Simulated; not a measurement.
System: MgBr₂, space group P-3m1 (No. 164).

Structure:
```yaml
crystal:
  lattice:
    - [3.72685, 0.00000, 0.00000]
    - [-1.86342, 3.22754, 0.00000]
    - [0.00000, 0.00000, 5.92034]
  atoms:
    - { symbol: Mg, position: [0.00000, 0.00000, 0.00000] }
    - { symbol: Br, position: [0.33333, 0.66667, 0.25440] }
    - { symbol: Br, position: [0.66667, 0.33333, 0.74560] }
```

Calculation: optical phonons of an insulator on the approach to the zone centre along x, y and z with the field of polar modes, imaginary frequencies are negative; plane waves with PAW datasets. Level: PBEsol, no spin polarisation.

wave cutoff 420 eV; k mesh 9×9×4; occupations fixed; pressure 3 GPa.

Predict the polar optical modes, transverse and longitudinal, for each direction of approach to the zone centre.

Along x the polar lines lie at 229.7, 311.8, 319.2 cm⁻¹; along y the polar lines lie at 229.7, 311.8, 319.2 cm⁻¹; along z the polar lines lie at 229.7, 355.8 cm⁻¹ (lines above 2 % of the strongest).

| at | frequency (cm⁻¹) | degeneracy | dipole strength ((D/Å)²/amu) |
| --- | --- | --- | --- |
| x | 104.5 | 2 | 0 |
| x | 163.2 | 1 | 0 |
| x | 229.7 | 1 | 5.73 |
| x | 311.8 | 1 | 5.73 |
| x | 319.2 | 1 | 3.04 |
| y | 104.5 | 2 | 0 |
| y | 163.2 | 1 | 0 |
| y | 229.7 | 1 | 5.73 |
| y | 311.8 | 1 | 5.73 |
| y | 319.2 | 1 | 3.04 |
| z | 104.5 | 2 | 0 |
| z | 163.2 | 1 | 0 |
| z | 229.7 | 2 | 11.5 |
| z | 355.8 | 1 | 3.04 |

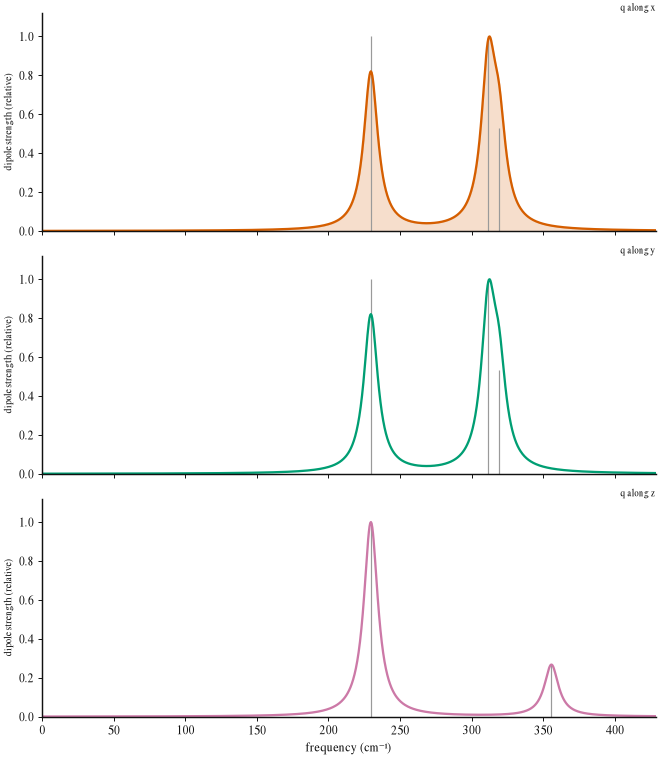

Lines are broadened by Lorentzians of 12 cm⁻¹ full width; each panel is scaled to its strongest line.

Limits of the calculation: response not fully shown to be converged on the k mesh; odd k mesh can miss points on the zone edge.

Time and hardware: the PBEsol phonon run behind this took 94 s of wall time on one thread (processor not recorded). The program was a development build.
